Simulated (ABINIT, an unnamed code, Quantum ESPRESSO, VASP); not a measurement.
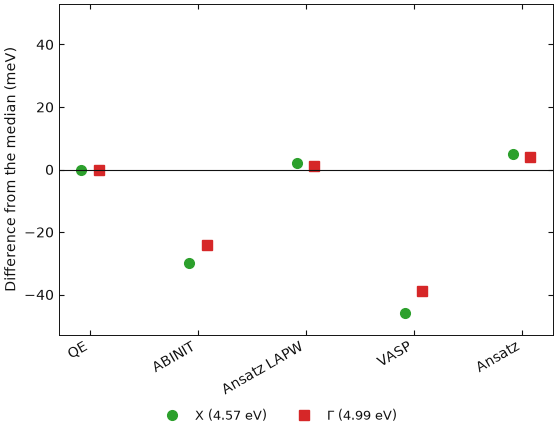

Lowest conduction level at each named k point, counted from the valence-band top at Γ, for HfO₂, space group Pca2_1, 12 atoms in the cell; a = 5.22 Å, b = 5.00 Å, c = 5.03 Å, α = 90.00°, β = 90.00°, γ = 90.00°. Five runs by four programs used PBE (no spin polarisation, no spin-orbit coupling) on the same cell and 5×6×5 k mesh. The plot shows each result less the median of the plane-wave and all-electron runs, which the legend gives. In reduced coordinates of the cell that was run, X is (0, 0.5, 0). The cell is at 10 GPa in the unnamed code. The smallest gap over all k points computed is less than these values: 4.48 eV in the unnamed code, from the valence top at Γ to the conduction bottom at (0.2, −0.5, 0.4) in reduced coordinates.

Question: What spread should one expect between these programs?

Answer: The plane-wave and all-electron programs (unnamed code, VASP, Quantum ESPRESSO, unnamed-code LAPW and ABINIT) agree within 52 meV at these points; their potentials differ as well, also in the shells treated as valence.

```csv
program,kind,valence electrons,X (eV),Γ (eV)
Quantum ESPRESSO,plane waves,96,4.566,4.994
ABINIT,plane waves,96,4.536,4.970
unnamed-code LAPW,all-electron,–,4.568,4.995
VASP,plane waves,88,4.520,4.955
unnamed code,plane waves,152,4.571,4.998
```

Settings. SSSP 1.3 efficiency PBE, 816 eV cutoff, Fermi-Dirac smearing of 0.05 eV (Quantum ESPRESSO). JTH PAW PBE v2.0, 626 eV cutoff, Fermi-Dirac smearing of 0.05 eV (ABINIT). all-electron LAPW, Fermi-Dirac smearing of 0.05 eV (unnamed code). VASP PAW PBE potentials, release 64 (Hf_pv, O), 520 eV cutoff, Fermi-Dirac smearing of 0.05 eV (VASP 6.6.1). Unnamed-code PAW, 420 eV cutoff, Fermi-Dirac smearing of 0.05 eV (unnamed code).

Spin-orbit coupling is left out, which matters for Hf. LDA, GGA and most meta-GGA functionals understate gaps. The usual form of HfO2 is monoclinic.

Wall time of the runs with 12 atoms in the input: PBE single point in the unnamed code (2 runs), 13 s to 3.1 min each on 4 to 8 threads. They ran on various Arm Neoverse and Intel Xeon processors. The times give a sense of scale. The hosts were shared, so the times are rough. The unnamed code was a development build. The version of Quantum ESPRESSO was 7.5.
